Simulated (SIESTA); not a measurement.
**I: 7 runs along one coordinate**

System: I (4 atoms in the cell).
Method: Kohn-Sham DFT of a periodic cell, PBEsol, PseudoDojo 0.4 standard, converted to PSML, no spin polarisation (SIESTA 5.4.2).

The 7 runs differ only in the geometry, by an even scaling of the cell at fixed fractional positions. The structure derives from an entry of the Crystallography Open Database.

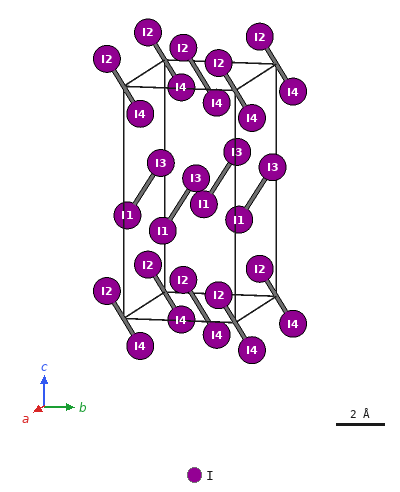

Figure 1. The structure of run 4 (ball-and-stick view of the cell 2 times as large as that of the calculation, set on its symmetry axes, seen slightly off an axis; atoms are numbered from 1 in the order of the input). An atom can appear more than once, as a periodic image.

## Input of run 4
```
SystemName                      I
SystemLabel                     I
NumberOfSpecies                 1
NumberOfAtoms                   4
%block ChemicalSpeciesLabel
  1  53 I
%endblock ChemicalSpeciesLabel

LatticeConstant                 1.0 Ang
%block LatticeVectors
     3.6350350000    -2.3950200000     0.0000000000
     3.6350350000     2.3950200000     0.0000000000
     0.0000000000     0.0000000000     9.7934400000
%endblock LatticeVectors
AtomicCoordinatesFormat         Fractional
%block AtomicCoordinatesAndAtomicSpecies
     0.6493000000     0.3507000000     0.3844000000  1  I
     0.1493000000     0.8507000000     0.1156000000  1  I
     0.3507000000     0.6493000000     0.6156000000  1  I
     0.8507000000     0.1493000000     0.8844000000  1  I
%endblock AtomicCoordinatesAndAtomicSpecies

%block kgrid.MonkhorstPack
    7   0   0  0.0
    0   7   0  0.0
    0   0   3  0.0
%endblock kgrid.MonkhorstPack
XC.Functional                   GGA
XC.Authors                      PBEsol
PAO.BasisSize                   DZP
PAO.EnergyShift                 0.003 Ry
Mesh.Cutoff                     500 Ry
OccupationFunction              FD
ElectronicTemperature           0.05 eV
MaxSCFIterations                120
SCF.MustConverge                false
SCF.Mixer.Method                Pulay
SCF.Mixer.Weight                0.25
SCF.Mixer.History               8
SCF.DM.Tolerance                5.0e-05
SCF.H.Tolerance                 1.0e-03 eV
WriteForces                     true
Charge.Mulliken                 end
```

Command:
```bash
siesta I.fdf > I.out 2>&1
```

Run 5 differs from it as follows:
```diff
-     3.6350350000    -2.3950200000     0.0000000000
-     3.6350350000     2.3950200000     0.0000000000
-     0.0000000000     0.0000000000     9.7934400000
+     3.6591087810    -2.4108815219     0.0000000000
+     3.6591087810     2.4108815219     0.0000000000
+     0.0000000000     0.0000000000     9.8582991087
```

## Results, with one run withheld

```tsv
run	volume per atom (Å³)	free energy per atom, from the lowest run given (meV)	pressure (GPa)	gap on the mesh (eV)
1	40.073	21.20	2.39	1.27
2	40.926	10.54	1.64	1.22
3	41.778	3.62	0.98	1.17
4	42.631	0.00	0.40	1.13
5	43.483	?	?	?
6	44.336	1.23	−0.58	1.04
7	45.189	5.46	−0.99	1.00
```

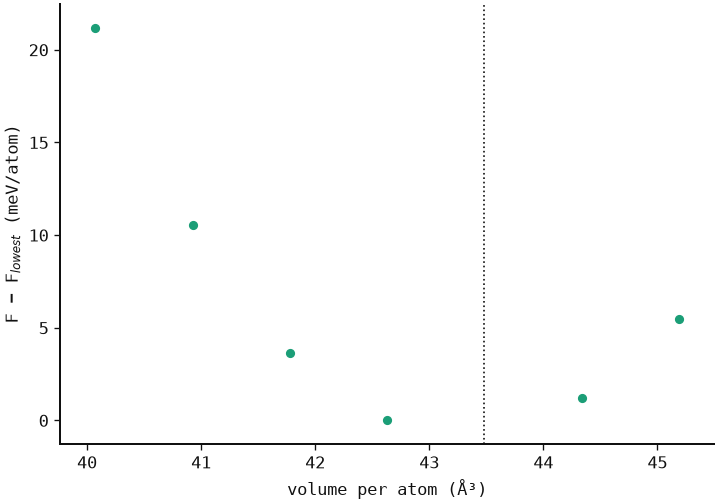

Figure 2. Free energy per atom of the runs given; the dotted line marks run 5.

Estimate the energy of run 5 from the others.

A cubic polynomial in V^(−2/3) (the Birch–Murnaghan form), fitted to the 6 runs given, misses them by under 0.01 meV per atom. With x = V^(−2/3) − 0.08221 Å⁻², it reads F = 0.59402 + 2555.3 x + 1.2043e+06 x² + 7.781e+06 x³ (meV per atom). At run 5 it gives −0.69 meV per atom, and the run itself gives −0.69. The slope of the fit gives a pressure −dF/dV of −0.13 GPa there, and the run prints −0.12 GPa. The fit has its minimum at 43.268 Å³ per atom, where V d²F/dV² gives 25.6 GPa. Cell shape and fractional positions are held, so this is the stiffness under even scaling; the relaxed bulk modulus wasn't computed and can be far lower in a crystal of layers, chains or molecules like this one. The gap on the mesh goes, without turning, from 1.27 eV in run 1 to 1.00 eV in run 7; run 5 has 1.08 eV. These are gaps of this functional on this mesh, which can miss the band edges; they aren't the measured gap.

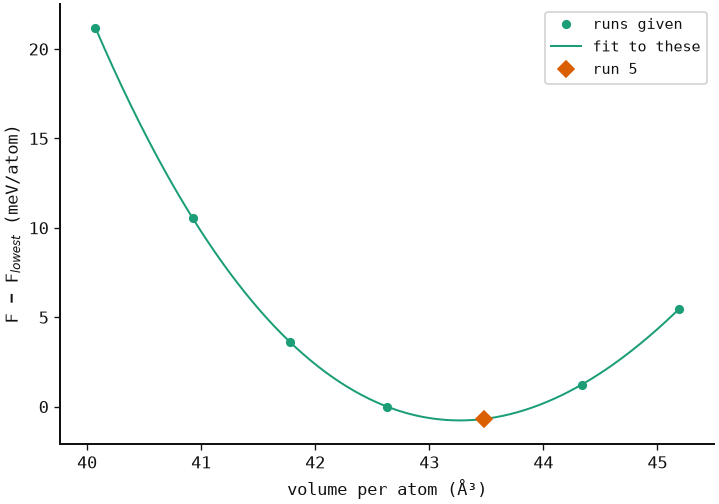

Figure 3. The fit and the withheld run.

## Some lines of the output (run 5)
```
[...]
outcell: Cell volume (Ang**3)        :    173.9335
stepf: Fermi-Dirac step function
siesta: Etot    =     -1408.190370
siesta: FreeEng =     -1408.190370
        iscf     Eharris(eV)        E_KS(eV)     FreeEng(eV)     dDmax    Ef(eV) dHmax(eV)
siesta: E_KS(eV) =            -1408.3931
siesta: E_KS - E_eggbox =     -1408.3931
siesta: Etot    =     -1408.393108
siesta: FreeEng =     -1408.393111
siesta:         Fermi =      -4.892179
siesta: Cell volume =        173.933476 Ang**3
    Orbital volume contribution        =           2.831979 eV
```

Notes: Points of doubt noted for this run: mulliken charges mean little with such far-reaching orbitals. With a small basis of atomic orbitals these values can differ much from converged plane-wave results.

Cost: 7 timed runs behind this (PBEsol single point; inputs of 4 atoms) needed 13 to 15 s of wall time each (median 14 s), on one thread of Intel Xeon 6975P-C (Granite Rapids). Launch command of the longest: `siesta < I.fdf > I.out 2>&1`. The hosts were shared, so the times are rough.
